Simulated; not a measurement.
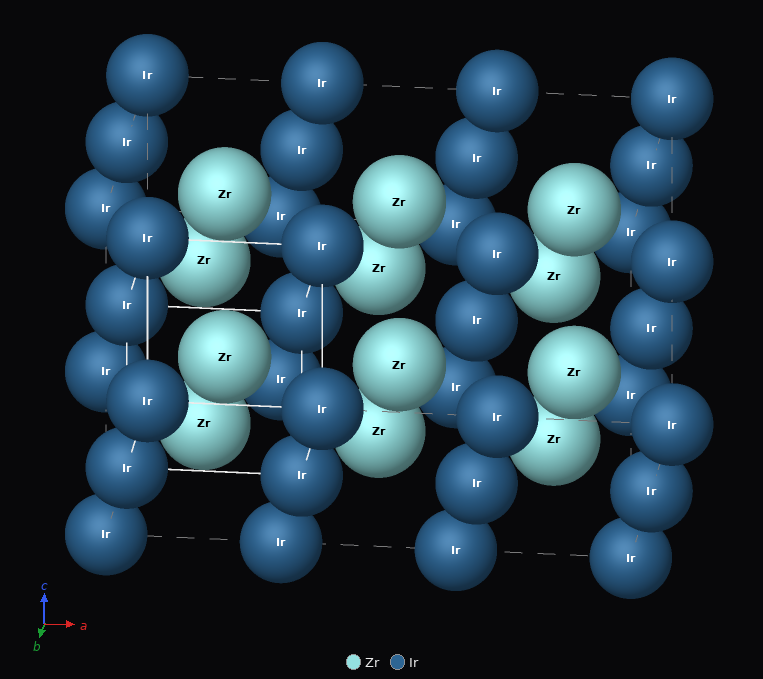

The figure gives a spheres-only picture of the atoms, viewed from a general direction. Solid lines give the conventional unit cell, repeated here 3×2×2 times. Cell: a = 3.295 Å, b = 3.295 Å, c = 3.295 Å, α = 90.00°, β = 90.00°, γ = 90.00°.

Explain the picture.

- The solid is ZrIr.
- It takes space group Pm-3m (No. 221) on a primitive cubic lattice.
- Type of structure: caesium chloride (CsCl, B2) type.
- One cell contains 1 Zr, 1 Ir, 2 atoms in all.
- The neighbours of Zr are eight Ir in a cubic arrangement at about 2.9 Å. Ir is linked to eight Zr in a cubic arrangement at about 2.9 Å. Some metal-metal contacts may not be counted.

The structure comes from a structure listed in the Materials Project. The cell was then strained or its atoms displaced on purpose. An electronic-structure calculation with the program was run on it.

At this level of theory the cell isn't at rest (stretched, at -5 GPa), so its distances can differ from those at equilibrium, the more so the softer the solid.

The run behind this (2 atoms in its input) took 20 s (wall time) on one thread (processor not recorded). The program was a development build.
